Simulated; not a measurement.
```xyz
14
Lattice="4.1204 0.0000 0.0000 0.0000 5.8271 0.0000 0.0000 0.0000 27.3611" Properties=species:S:1:pos:R:3 pbc="T T T"
In    2.0602    2.9135    7.5000
P     0.0000    4.3703    7.5000
In    0.0000    0.0000    9.5603
P     2.0602    1.4568    9.5603
In    2.0602    2.9135   11.6203
P     0.0000    4.3703   11.6203
In    0.0000    0.0000   13.6806
P     2.0602    1.4568   13.6806
In    2.0602    2.9135   15.7409
P     0.0000    4.3703   15.7409
In    0.0000    0.0000   17.8009
P     2.0602    1.4568   17.8009
In    2.0602    2.9135   19.8612
P     0.0000    4.3703   19.8612
```

Not relaxed (largest force 1.6 eV/Å).

Computed with DFT LDA, scalar-relativistic, plane waves, PAW.

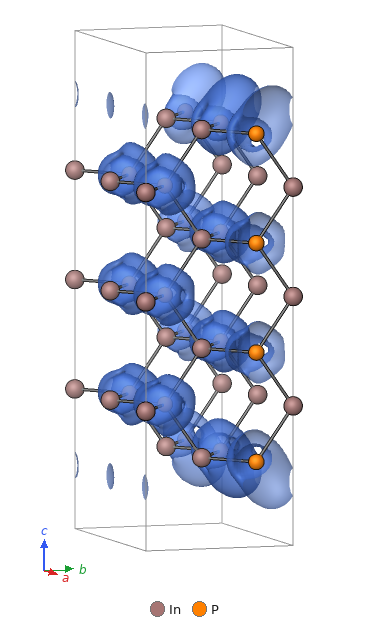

InP (slab). Isosurface of the electron localisation function at 0.75 (blue), seen slightly off an axis. Only the valence region is drawn (cores and ρ < 0.01 e/Å³ removed). Sticks mark near contacts.

In a PAW calculation such maps are meaningful between the atoms, not at the nuclei.

What do the ELF domains correspond to?

Answer. At this value the surface marks out seven regions wrapped around P (the valence shell of each), counted in one cell of 14 atoms. Counts are for one cell; the picture repeats the cell along the surface.

Values along some short contacts:
In–P (2.52 Å): the ELF peaks at about 0.90 in the valence shell of P, 0.9 Å from its nucleus, and is about 0.50 at the midpoint.

Time and hardware: the LDA single point behind this (14 atoms in its input) took 6.1 min on one thread of AMD EPYC (Zen 3), with a peak memory of 1.1 GiB. Launch command: `dft run input.yaml --threads 1 --pin off --max-ram 2560MiB --backend cpu --events-out ev --progress --plain --runs-dir out`. The host was shared, and the program was a development build.
